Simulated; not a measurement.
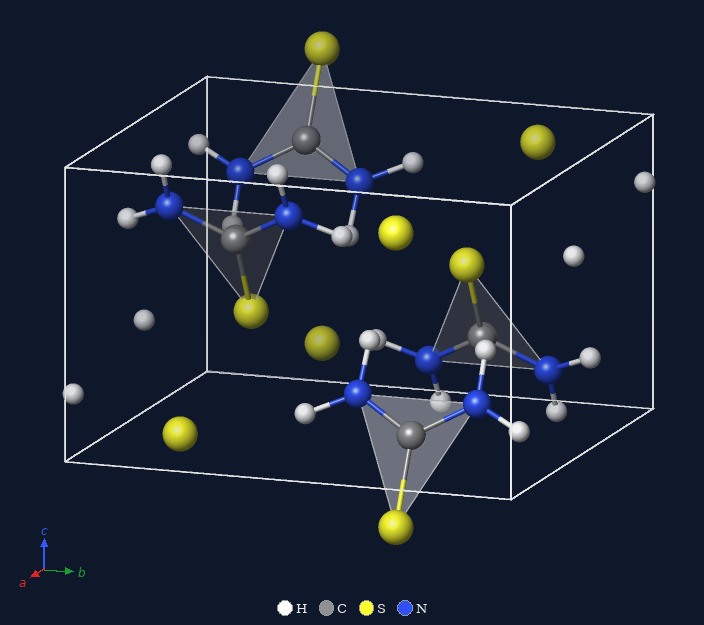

Polyhedral model, viewed slightly off an axis. The lines enclose the conventional unit cell; boundary atoms appear with their images. Some neighbours outside the box are added.

Cell parameters: a = 7.489 Å, b = 8.567 Å, c = 5.464 Å, α = 90.00°, β = 90.00°, γ = 90.00°.

The composition is H₄CSN₂.

Q: What is the coordination of N?

A: Each N has two H and one C in a distorted trigonal planar arrangement (about 1.0 Å to H, 1.3 Å to C).

Q: What lies around H?

A: One N at about 1.0 Å.

Q: What kind of network do the bonds form?

A: The bonds build separate H4CSN2 groups.

The cell started as a structure based on an entry of the Crystallography Open Database. The geometry comes from a coarse first relaxation with the program, DFT PBE+D3(BJ), scalar-relativistic, plane waves, PAW.

Time and hardware: the PBE+D3(BJ) cell relaxation behind this (32 atoms in its input) took 61 s (wall time) on 8 threads of Arm Neoverse V1, with a peak memory of 1.8 GiB. The host was shared, so the time is rough. The program was a development build.
